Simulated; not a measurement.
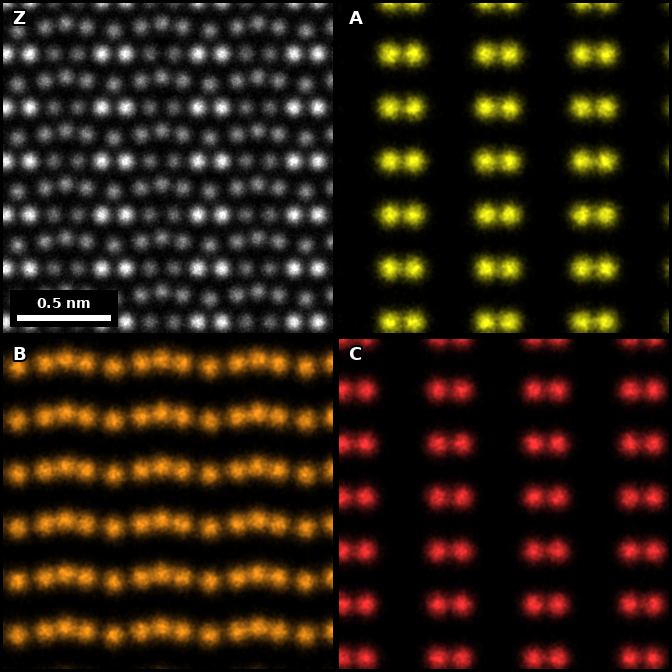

InCuSe2 (I-42d, No. 122) along [101]. Panel Z: Simulated incoherent Z contrast: every atom adds Z^1.7 spread by a probe of 0.67 Å full width; channelling and multiple scattering are left out. The probe carries 15 % of its weight in a tail 2.5 times as wide. Shot noise was added. The other panels are simulated element maps (the number of atoms of one element along the beam, blurred by 0.9 Å, with counting noise; each on its own scale, no channelling). Atomic positions: the geometry relaxed with DFT PBEsol, scalar-relativistic, plane waves, PAW.

```
In Cu Se
1.0
     5.76359    0.00000    0.00000
     0.00000    5.76359    0.00000
     0.00000    0.00000   11.59220
In Cu Se
4 4 8
Direct
  0.50000 0.50000 0.00000
  0.50000 0.00000 0.25000
  0.00000 0.00000 0.50000
  0.00000 0.50000 0.75000
  0.00000 0.00000 0.00000
  0.00000 0.50000 0.25000
  0.50000 0.50000 0.50000
  0.50000 0.00000 0.75000
  0.21594 0.25000 0.12500
  0.75000 0.28406 0.37500
  0.78406 0.75000 0.12500
  0.25000 0.71594 0.37500
  0.71594 0.75000 0.62500
  0.25000 0.78406 0.87500
  0.28406 0.25000 0.62500
  0.75000 0.21594 0.87500
```

Which element does each lettered map show?

A: Cu, B: Se, C: In. The projected cell (2.88 × 5.16 Å, 90°) holds 8 columns: 4 of Se, 2 of In and 2 of Cu. No column is shared by two of the mapped elements.

Run time: the PBEsol cell relaxation behind this (8 atoms in its input) needed 7.4 min (wall time) on 2 threads of Arm Neoverse V2, with a peak memory of 1.3 GiB. Command: `dft run input.yaml --threads 2 --pin off --max-ram 5120MiB --backend cpu --events-out ev --progress --plain --runs-dir out`. The host was shared, and the program was a development build.
